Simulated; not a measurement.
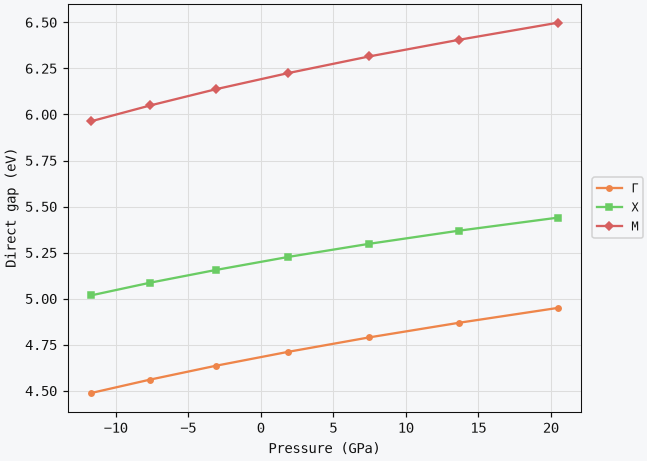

Direct gap at each named k point.

System: HfO₂, space group P4_2/nmc (No. 137), 6 atoms in the cell. The cell is scaled at fixed shape and fractional positions. At 10.91 Å³/atom, a = 3.558 Å, c = 5.172 Å (tetragonal axes). Computed with an electronic-structure code: PBEsol, all-electron LAPW, no spin polarisation, no spin-orbit coupling, 8×8×5 k mesh, Fermi-Dirac smearing of 0.05 eV.

Q: How does each gap move from −11.7 GPa to 20.5 GPa?

A: Γ rises by 0.46 eV, X rises by 0.42 eV and M rises by 0.54 eV.

Q: What are the pressure coefficients?

A: Straight lines through the points have slopes of +14 at Γ, +13 at X and +17 at M (meV per GPa).

The values:
| pressure | Γ (eV) | X (eV) | M (eV) | volume (Å³/atom) |
| --- | --- | --- | --- | --- |
| −11.7 GPa | 4.49 | 5.02 | 5.96 | 11.57 |
| −7.6 GPa | 4.56 | 5.09 | 6.05 | 11.35 |
| −3.1 GPa | 4.64 | 5.16 | 6.14 | 11.13 |
| 1.9 GPa | 4.71 | 5.23 | 6.22 | 10.91 |
| 7.5 GPa | 4.79 | 5.30 | 6.31 | 10.69 |
| 13.6 GPa | 4.87 | 5.37 | 6.41 | 10.48 |
| 20.5 GPa | 4.95 | 5.44 | 6.50 | 10.26 |

The smallest gap over all k points computed is 4.43, 4.50, 4.57, 4.65, 4.72, 4.79 and 4.86 eV in turn; it lies up to 0.09 eV under the lowest value plotted. Spin-orbit coupling is left out, which matters for Hf. LDA, GGA and most meta-GGA functionals understate gaps. The usual form of HfO2 is monoclinic. A mesh with an odd division misses points of the zone boundary, where a smaller gap can lie.

Timing: 7 timed runs behind this (PBEsol single point; inputs of 6 atoms) took 43 to 51 s of wall time each (median 48 s), on 4 threads of AMD EPYC 7R43 (Zen 3). Launch command: `dft run input.yaml --threads 4 --pin off --max-ram 12288MiB --backend cpu --events-out ev --progress --plain --runs-dir out`. The hosts were shared, and the program was a development build.
